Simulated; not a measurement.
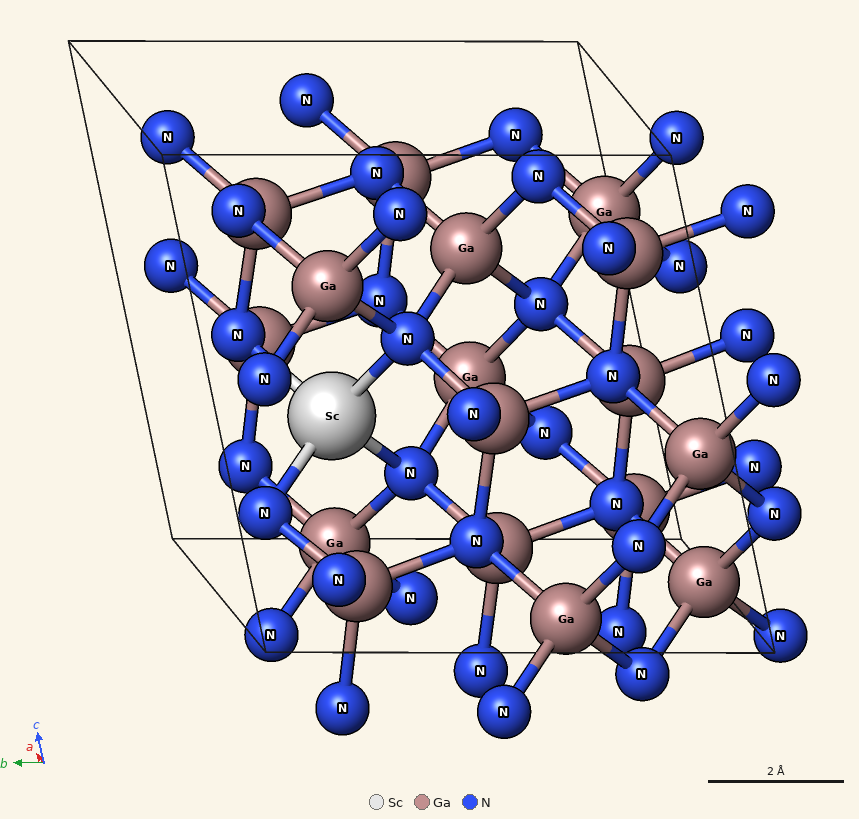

View from a general direction, drawn as a ball-and-stick model. The lines enclose the simulation cell; boundary atoms appear with their images. Some neighbours outside the box are added. Cell: a = 7.568 Å, b = 7.568 Å, c = 7.568 Å, α = 78.22°, β = 78.22°, γ = 78.22°.

- The solid is ScGa17N18.
- The symmetry is that of R3m (No. 160), on a rhombohedral (trigonal R) lattice.
- Content of the cell: 1 Sc, 17 Ga, 18 N (Z = 1).
- Counting contacts within bonding distance, the coordination numbers are Sc 4, Ga 4 and N 4.

The structure was taken from a structure listed in the Materials Project, repeated into a supercell with a point defect put in. The atoms were relaxed in a fixed cell with DFT PBEsol, scalar-relativistic, plane waves, PAW.

The PBEsol relaxation behind this (36 atoms in its input) took 22 s (wall time) on 8 threads of Arm Neoverse V1, with a peak memory of 1.1 GiB. The host was shared, so the time is rough. The program was a development build.
